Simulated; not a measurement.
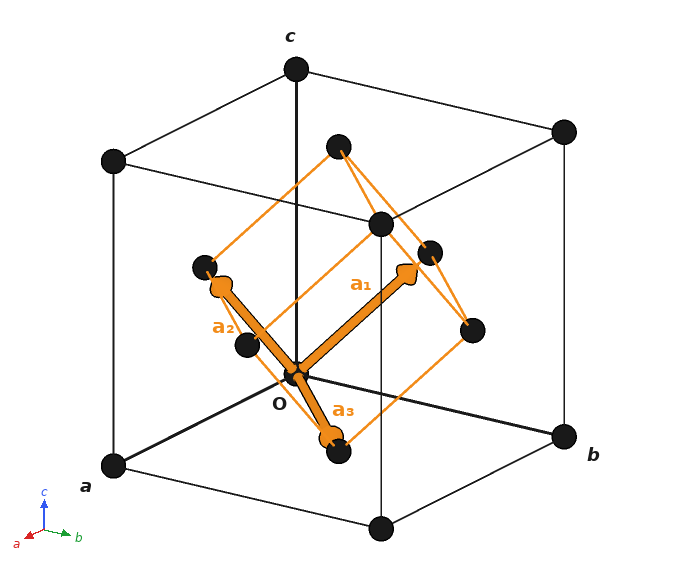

The conventional cell (thin) and a primitive cell (coloured, vectors a₁, a₂, a₃), with the lattice points alone. Crystal: TmH₂, a calculation's input that goes back to an entry of the Crystallography Open Database (an earlier step may have relaxed or displaced it). Symmetry computed with spglib at a tolerance of 0.002 Å; standard conventional cell.

a = 5.090 Å, b = 5.090 Å, c = 5.090 Å, α = 90.00°, β = 90.00°, γ = 90.00°.

Question: What is the centring, and how are the primitive vectors built?

Answer: F, face-centred cubic, with lattice points at (0, 0, 0), (1/2, 1/2, 0), (1/2, 0, 1/2), (0, 1/2, 1/2). a₁ = 1/2 b + 1/2 c; a₂ = 1/2 a + 1/2 c; a₃ = 1/2 a + 1/2 b.

Question: Give the primitive cell's size and content.

Answer: Edges 3.599, 3.599, 3.599 Å; angles 60.00°, 60.00°, 60.00°; volume 32.97 Å³, 1/4 of the conventional cell; 3 of its 12 atoms.

The run behind this (3 atoms in its input) took 74 s of wall time on one thread (processor not recorded). The program was a development build.
